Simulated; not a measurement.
**Single-point calculation of C**

The run: single-point calculation of C (12 atoms in the cell). Method and program: DFT LDA, scalar-relativistic, plane waves, PAW, PAW set soft_1, no spin polarisation.

The structure derives from a Materials Project entry.

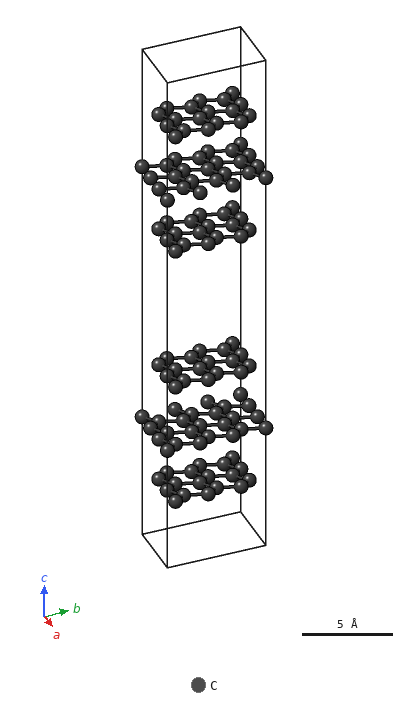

Fig. 1: The structure (ball-and-stick view of the 3 × 3 repeat of the cell, with the vacuum cut short, seen slightly off an axis).

**Key numbers**

```tsv
quantity	value
outcome	converged
space group (tolerance 0.01 Å)	P6₃/mmc (194)
electrons treated	48
free energy	−2915.7787 eV
Fermi energy	3.395 eV
gap on the k-point mesh	0.008 eV
pressure	0.00 GPa
largest force (length of the vector)	under 0.001 eV/Å
hardware	4 threads of AMD EPYC (Zen 3), 32 GiB of memory available, shared host
wall time	20 s (CPU time 77 s)
peak memory	0.77 GiB
```

**Notes**

The program warns: the PAW datasets were made with another functional; the exchange-correlation potential is rough where the density is thin.

**The input**
```yaml
crystal:
  lattice:
    - [2.4446005244, 0.0, 0.0]
    - [-1.2223002622, 2.1170861563, 0.0]
    - [0.0, 0.0, 29.0883073464]
  atoms:
    - { symbol: C, position: [0.6666666667, 0.3333333333, 0.0014381788] }
    - { symbol: C, position: [0.6666666667, 0.3333333333, 0.5014563039] }
    - { symbol: C, position: [0.6666666667, 0.3333333333, 0.7298539282] }
    - { symbol: C, position: [0.6666666667, 0.3333333333, 0.2298723132] }
    - { symbol: C, position: [0.0, 0.0, 0.6156893956] }
    - { symbol: C, position: [0.3333333333, 0.6666666667, 0.2298539282] }
    - { symbol: C, position: [0.0, 0.0, 0.1156893956] }
    - { symbol: C, position: [0.6666666667, 0.3333333333, 0.6156898702] }
    - { symbol: C, position: [0.3333333333, 0.6666666667, 0.7298723132] }
    - { symbol: C, position: [0.3333333333, 0.6666666667, 0.1156898702] }
    - { symbol: C, position: [0.3333333333, 0.6666666667, 0.5014381788] }
    - { symbol: C, position: [0.3333333333, 0.6666666667, 0.0014563039] }
basis:
  ecutwfc: 520.0
kpoints:
  mp_grid: { grid: [18, 18, 2] }
hamiltonian:
  xc: lda
  pseudopotentials: { kind: paw, paw: { folder: soft_1 } }
scf:
  occupations: { method: gaussian, width: 0.15 }
output:
  forces: true
  stress: true
  eigenvalues: true
  write_density: true
  write_potential: true
  elf: true
  volumetric_format: npy
```

Launch command:
```bash
dft run input.yaml --threads 4 --pin off --max-ram 8192MiB --backend cpu --events-out ev --progress --plain --runs-dir out
```

**Output**
```
Warning: [file] the record states the generating functional pbe (its physics header spells it `PBE`), which answers neither for hamiltonian.xc's functional nor for the lda family's — results may be inconsistent (PPs are generated against a specific XC)
Engine: dft, x86_64-unknown-linux-gnu
Pseudopotentials: kind: paw
Pseudopotential: C, paw, valence charge 4, recommended cutoff 420 eV (normal), [file]
Functional definition: SPW92
  exchange = slater_x
  correlation = pw_c
Crystal: 12 atoms, lattice volume = 150.544 Å³
Basis set: ecut = 520 eV, 4099 PW (Γ)
Bands: 36, of which v1, the nominal top of the filled ones, is band 24 counted from 1 (23 counted from 0)
Symmetry: 12 space group operations
Space group: P63mc (ITA 186), of the structure as read, at distance tolerance 5.3e-5 Å
k-points: 74 of 648
Non-local potential: C, projectors of the file, l = 0: 2, l = 1: 2, l = 2: 1
PAW form: soft (Blöchl's): semilocal exchange-correlation on the pseudo side does not see the compensation charge
PAW frozen core: C, regenerated for the run's functional, and the local potential with it (the file was generated under x = pbe(κ = 0.804, μ = 0.2195149727645171), c = pbe(β = 0.06672455060314922))
PAW one-centre angular grid: C, 110 points (default); XC on 64 Gauss nodes
Initial density: superposition of atomic densities (neutral atoms: chi_scale 0, normalization atom)
Initial wavefunctions: pseudopotential atomic-orbital guess
Functional: x = slater, c = lda
SCF iter   1: F=—  HF=-2923.540334 eV  |F-HF|=—  |Δ(HF+E_count)|=         —  Δρ=1.12e-1  dr2=1.66e1  ethr=3.10e-3  ⟨swp⟩=9.4  Hψ=15283  notcnv=0  defer=21
preconditioner: auto → LDOS  [metal: Δε(μ)=0.050 eV  Ē_g=16.529 eV  σ=0.150 eV  W_gap=0.18  n_scr=20 (ndim 8)  ℏωp=21.0 eV  f_vac=0.293  D(μ)=0.36/eV (n_scr^D=6)  β→1.0]
SCF iter   2: F=—  HF=-2917.404428 eV  |F-HF|=—  |Δ(HF+E_count)|=    6.14e0  Δρ=4.50e-2  dr2=3.44e0  ethr=3.10e-3  ⟨swp⟩=5.1  Hψ=8095  notcnv=0  defer=456
SCF iter   3: F=—  HF=-2915.800481 eV  |F-HF|=—  |Δ(HF+E_count)|=    1.60e0  Δρ=4.95e-3  dr2=5.71e-2  ethr=3.10e-3  ⟨swp⟩=3.6  Hψ=5881  notcnv=0  defer=462
SCF iter   4: F=—  HF=-2915.786100 eV  |F-HF|=—  |Δ(HF+E_count)|=   1.44e-2  Δρ=3.59e-3  dr2=2.83e-2  ethr=1.19e-4  ⟨swp⟩=2.5  Hψ=4898  notcnv=0  defer=463
SCF iter   5: F=—  HF=-2915.779280 eV  |F-HF|=—  |Δ(HF+E_count)|=   6.82e-3  Δρ=9.77e-4  dr2=2.30e-3  ethr=5.89e-5  ⟨swp⟩=2.5  Hψ=3743  notcnv=0  defer=463
SCF iter   6: F=—  HF=-2915.778735 eV  |F-HF|=—  |Δ(HF+E_count)|=   5.45e-4  Δρ=2.61e-4  dr2=9.26e-5  ethr=4.78e-6  ⟨swp⟩=2.4  Hψ=3842  notcnv=0  defer=461
SCF iter   7: F=—  HF=-2915.778680 eV  |F-HF|=—  |Δ(HF+E_count)|=   5.54e-5  Δρ=3.51e-5  dr2=1.46e-6  ethr=1.93e-7  ⟨swp⟩=2.0  Hψ=4101  notcnv=0  defer=460
SCF iter   8: F=-2915.778680 eV  HF=-2915.778680 eV  |F-HF|=9.94e-9  |Δ(HF+E_count)|=   1.85e-7  Δρ=6.25e-6  dr2=3.51e-8  ethr=2.08e-10  ⟨swp⟩=46.3  Hψ=33910  notcnv=0
the search or the solves at the SCF's close seem to have found levels that the self-consistency loop had missed (the run counts 1). By its estimate they hold under 1e-12 electrons; where the run keeps them, the occupations were computed again with them
SCF 1 converged in 8 iterations: F = -2915.778680 eV  dr2 = 3.51e-8
  greatest PAW one-centre occupation: 0.672 electrons in one spin orbital (limit 2), on the C atom at site 9 (counted from 0), in its partial waves of l = 0
```

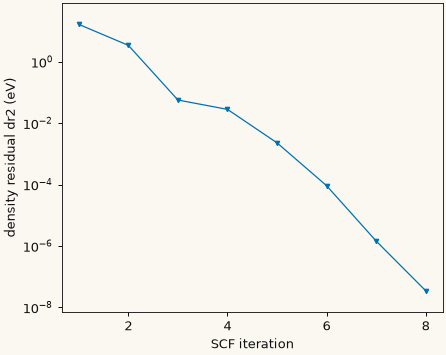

Fig. 2: Convergence of the self-consistent field: density residual dr2 against the SCF iteration. The residual falls at every step.

```
WARN: The output density's exchange-correlation potential varies sharply where the density is thin. Do not read a vacuum level from v_tot or v_xc, or from such a field of the output density. On a cell that repeats whose density bears no net charge and no dipole along the vacuum's axis use v_es (v_loc + v_h of the components); under efield.dipole_correction with no amplitude use v_es + v_field, which holds any external_charges[].barrier, or the levels of the report's work_function block, which leave it out; under a non-zero efield.amplitude the vacuum is tilted and has no level; on a cell that repeats and bears such a dipole with no correction it is tilted too, and efield.dipole_correction with no amplitude gives each side of its ramp a level where efield: is served; in a cell that repeats whose density bears a net charge (total_charge, or a fill off its count) it is curved and has none; of a slab under crystal.periodic whose density bears no net charge use v_es, which has a level on each side, short of where the two are joined; of another it falls or rises all the way out and has none; of a slab beside external_charges read slab_vacuum_level instead, which it has where they leave it neutral. The grid or the basis barely resolves most such structure, and the values can differ between equally converged runs; as a rule a tighter scf.convergence.dr2_threshold does not remove it. Where the density itself ripples (under the LDA too) a higher basis.ecutwfc lessens it. The files hold the spikes' plane waves up to the density's cutoff. Files: v_tot_of_output_density and the like, and their columns of v_z.tsv (output.write_potential); v_xc_of_output_density and the like, and their columns of v_comp_z.tsv (output.write_potential_components). Measured: with its Gaussian average of σ = 0.25 Å subtracted twice, the exchange-correlation potential is over 0.1 eV at 411 of the grid points where the equally averaged density (valence and model cores) is under 1e-3 e/Å³, and 0.209 eV at the most among them, at an averaged density of 5.5e-5 e/Å³. The input density's (outcome.potential() and, of a run that writes arrays, v_tot and v_xc) is over 0.1 eV, so measured, at 392 points of its own thin density, 0.212 eV at the most. See output.write_potential in the manual, Limitations
SCF converged after 8 iterations
Free energy (F): -2915.778680 eV
Harris-Foulkes:  -2915.778680 eV  (|F-HF|=9.94e-9)
Internal energy: -2915.774520 eV  (E = F + TS)
E sigma→0 (E₀):  -2915.776600 eV
Entropy (-TS):   -0.004159 eV (-0.347 meV/atom)
Fermi energy:    3.394846 eV
--- Per-component energies (eV) ---
  E_band       = -275.499112
  E_kinetic    = 1068.836508
  E_local      = -7588.824695  (includes V_loc(G=0)·N_el)
  E_nonlocal   = 295.659230
  E_hartree    = 3372.907672
  E_xc         = -559.279147
  E_vxc        = -691.665428  (∫ρ·V_xc dr)
  E_paw        = -1112.629281  (= ΣΔE_a)
  E_vpaw       = -105.322857  (= ΣTr[D̂ρ^β])
  E_aug_tail   = -0.000016  (compensation charges beyond the density's cutoff)
  E_ewald      = 1606.801221
  E_core_change = 0.753990  (= ΣΔE_core)
  E_smearing   = -0.004159  (= −TS)
  E_closure    = -0.000000  (closes the sum)
  Σ components = -2915.778680   (vs F -2915.778680, Δ=0.00e0)
--- Forces (eV/Å), atoms counted from 1 ---
  atom   1  C      0.00000000     0.00000000     0.00017048
  atom   2  C      0.00000000     0.00000000     0.00016556
  atom   3  C      0.00000000     0.00000000     0.00019090
  atom   4  C      0.00000000     0.00000000     0.00005361
  atom   5  C      0.00000000     0.00000000    -0.00010866
  atom   6  C     -0.00000000    -0.00000000     0.00019090
  atom   7  C      0.00000000    -0.00000000    -0.00010866
  atom   8  C      0.00000000    -0.00000000    -0.00045663
  atom   9  C      0.00000000    -0.00000000     0.00005361
  atom  10  C      0.00000000     0.00000000    -0.00045663
  atom  11  C     -0.00000000    -0.00000000     0.00017048
  atom  12  C     -0.00000000    -0.00000000     0.00016556
  max |Σ_I F_I| component: 3.05e-5 eV/Å
--- Stress (GPa, compression-positive) ---
        0.000033      -0.000000      -0.000000
       -0.000000       0.000033      -0.000000
       -0.000000      -0.000000      -0.002689
  P = ⅓ Tr σ = -0.0009 GPa (-0.009 kbar)
--- Band table (eV; the first three rows and the last of 74) ---
  k-point 0: bands = ["-16.2068", "-16.2068", "-16.0914", "-16.0914", "-15.9647", "-15.9647", "-5.1282", "-5.1280", "-4.4221", "-4.4217", "-3.6271", "-3.6267", "0.4041", "0.4041", "0.4041", "0.4041", "0.4074", "0.4074", "0.4074", "0.4074", "0.4222", "0.4222", "0.4222", "0.4222", "6.6601", "6.8803", "7.2963", "7.9323", "8.6535", "9.6002", "10.6702", "11.8639", "11.8639", "11.8639", "11.8639", "11.8791"]
  k-point 1: bands = ["-16.2068", "-16.2068", "-16.0914", "-16.0914", "-15.9647", "-15.9647", "-5.1281", "-5.1281", "-4.4219", "-4.4219", "-3.6269", "-3.6269", "0.4041", "0.4041", "0.4041", "0.4041", "0.4074", "0.4074", "0.4074", "0.4074", "0.4222", "0.4222", "0.4222", "0.4222", "6.7426", "6.7426", "7.5873", "7.5873", "9.1160", "9.1160", "11.2457", "11.2457", "11.8639", "11.8639", "11.8639", "11.8639"]
  k-point 2: bands = ["-16.1327", "-16.1327", "-16.0179", "-16.0179", "-15.8917", "-15.8917", "-5.0370", "-5.0369", "-4.3328", "-4.3323", "-3.5401", "-3.5397", "0.1085", "0.1085", "0.1141", "0.1141", "0.1313", "0.1313", "0.2416", "0.2416", "0.2465", "0.2465", "0.2630", "0.2630", "6.7589", "6.9803", "7.3904", "8.0283", "8.7432", "9.6888", "10.7533", "11.8747", "11.8934", "11.8990", "11.9272", "11.9521"]
  k-point 73: bands = ["-9.1159", "-9.1159", "-9.0455", "-9.0455", "-9.0431", "-9.0431", "-9.0414", "-9.0414", "-9.0322", "-9.0322", "-8.9660", "-8.9660", "-7.3634", "-7.3634", "-7.3600", "-7.3600", "-7.3509", "-7.3509", "2.8990", "2.8990", "3.3822", "3.3822", "3.3895", "3.3895", "3.3977", "3.3977", "3.4100", "3.4100", "3.9302", "3.9302", "13.5051", "13.5051", "13.6720", "13.6720", "14.0422", "14.0422"]
```

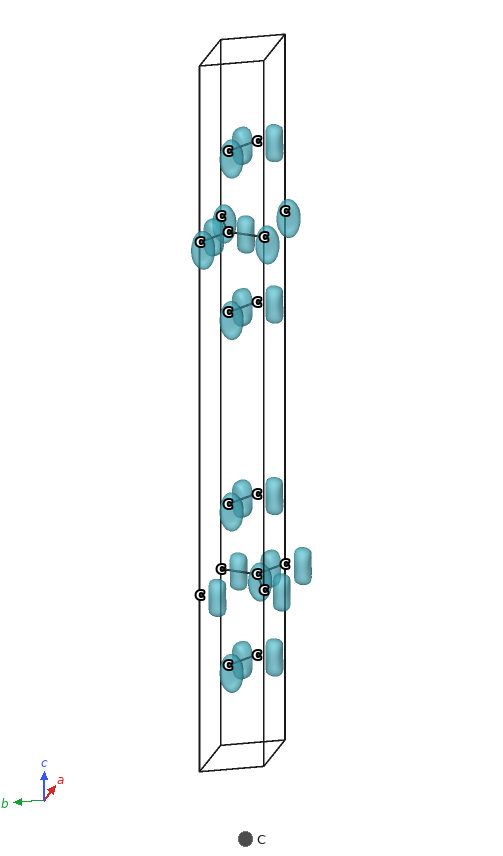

Fig. 3: Isosurface of the electron localisation function at 0.75 (cyan), seen at an oblique angle. Core shells and regions of very low density are left out. Sticks mark near contacts. The outline is the cell set on symmetry axes. Along the contacts the grid gives the following. The fields are those of the smooth PAW valence density.

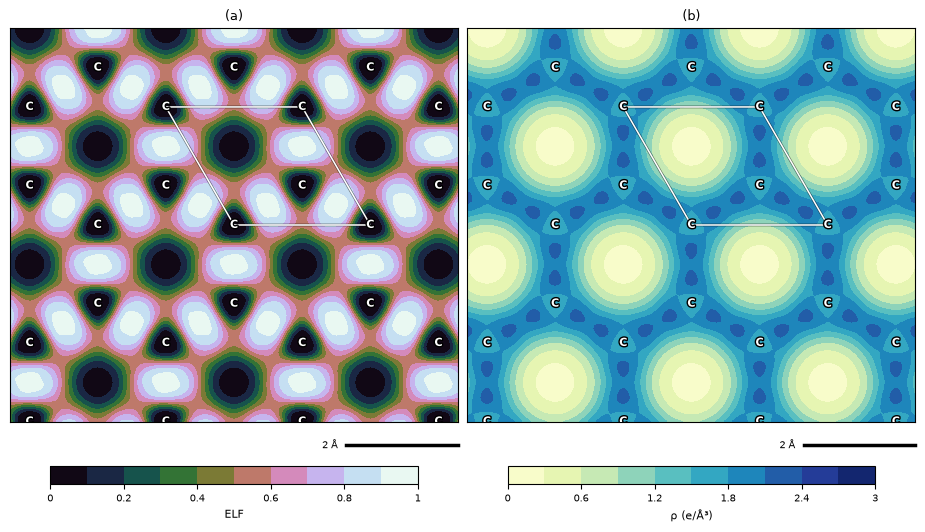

Fig. 4: (a) electron localisation function; (b) valence charge density (pseudo) on the (001) plane of the conventional cell. Away from the nuclei the density in this plane falls to 0.16 e/Å³ at its lowest.

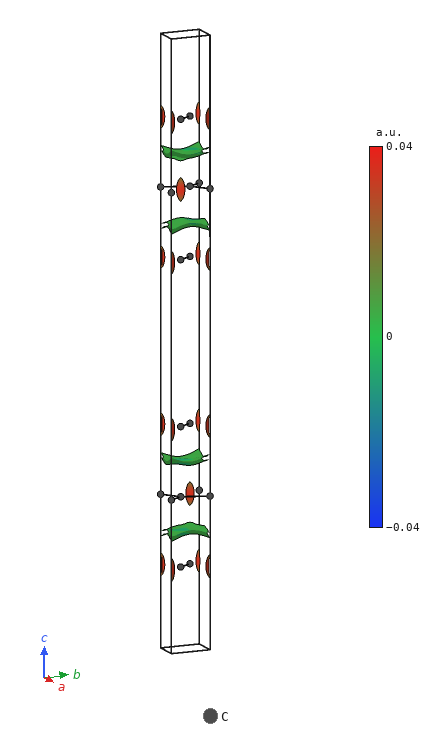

Fig. 5: Non-covalent interaction (NCI) plot: the surface where the reduced density gradient is 0.5, for densities under 0.05 a.u., coloured by sign(λ₂)ρ; seen slightly off an axis. The outline is the cell set on symmetry axes. Sheets between layers or molecules: weak, van der Waals-like contact (green) (×4); inside the ring or cage of C: steric crowding (red) (×6).
